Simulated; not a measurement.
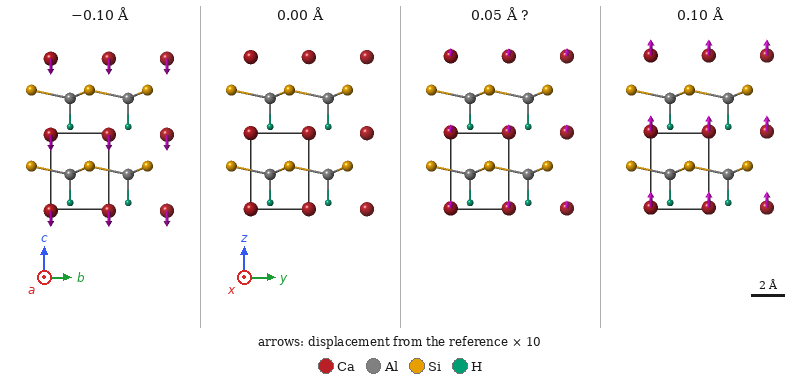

Energy scan for solid CaAlSiH (P3m1), in which the whole Ca sublattice is shifted rigidly, along Cartesian [0 0 1], all else fixed. The picture is a ball-and-stick view of the cell of the calculation, repeated 2 × 2 × 2 with one cell outlined, seen along the a axis. Purple arrows: displacements from the reference.

Level of theory: DFT LDA, scalar-relativistic, plane waves, PAW. Set-up: plane-wave cutoff 420 eV; k-point mesh 9 × 9 × 8; occupations gaussian; smearing width 0.03 eV; no spin polarisation. Energies (free energies at the smearing named) are counted from the cell as listed in its source, which wasn't relaxed.

```tsv
displacement (Å)	ΔE (meV/cell)
−0.1000	12.3
−0.0750	6.7
−0.0500	2.7
−0.0250	0.5
0.0000	0.0
0.0250	1.2
0.0500	?
0.0750	8.7
0.0875	11.6
0.1000	14.9
```

One row is withheld. What is its energy?

Answer. A straight line between the two neighbours gives 5.0 meV/cell. A cubic through the four nearest rows (0.0000, 0.0250, 0.0750, 0.0875) gives, with Lagrange weights, (−0.1429)(0.0) + (0.6000)(1.2) + (1.0000)(8.7) + (−0.4571)(11.6) = 4.1 meV/cell. The calculation gives 4.1 meV/cell, so the cubic is right to the digits shown and the straight line 0.9 meV/cell too high, as the curve bends upwards here.

The whole profile:

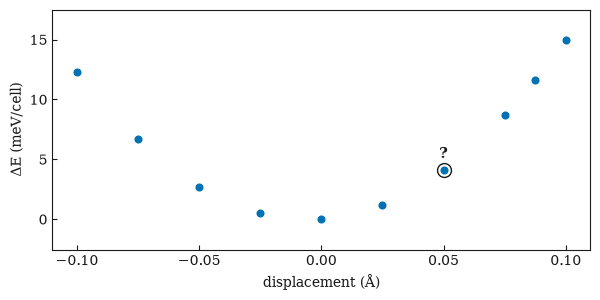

Cost: 9 of the runs behind this (LDA single point; inputs of 4 atoms) took 7 to 7.4 s of wall time each (median 7.3 s), on one thread (processor not recorded). The program was a development build.
